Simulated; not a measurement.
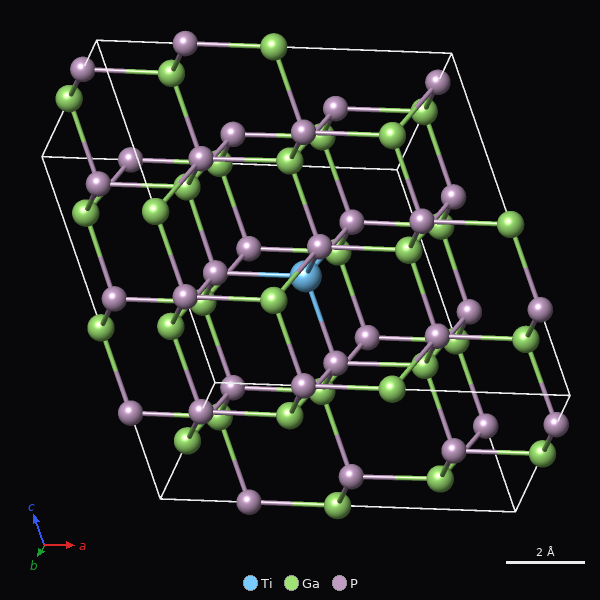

This ball-and-stick model is shown from a general direction. Thin lines show the supercell, with boundary atoms drawn in all their periodic places. The host is GaP, in a cell of 32 sites, and the cell is neutral.

### Describe the defect.

Titanium on a gallium site (a substitutional impurity). It is bonded to four P in a tetrahedral arrangement at about 2.4 Å.

Level of theory and settings: DFT PBEsol, scalar-relativistic, plane waves, PAW, a 420 eV plane-wave basis, k-point mesh 2×2×2, Gaussian smearing of 0.01 eV, collinear spins.

### Does the defect carry a magnetic moment?

Yes, 1.0 μB in the cell.

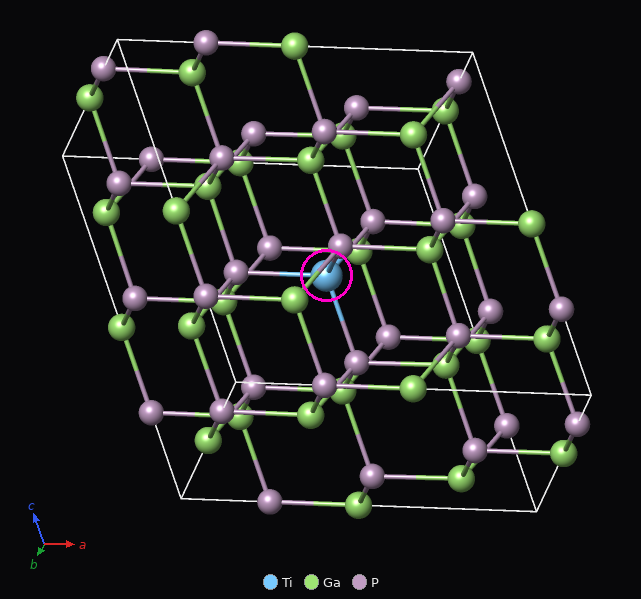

The same cell with a ring at the defect's site.

The atoms were relaxed in the host's cell with DFT PBEsol, scalar-relativistic, plane waves, PAW.

Cost: the PBEsol relaxation behind this (32 atoms in its input) took 2.1 min of wall time on 4 threads of Intel Xeon at 2.7 GHz, with a peak memory of 2.6 GiB. The machine was shared, so the time is rough. The program was a development build.
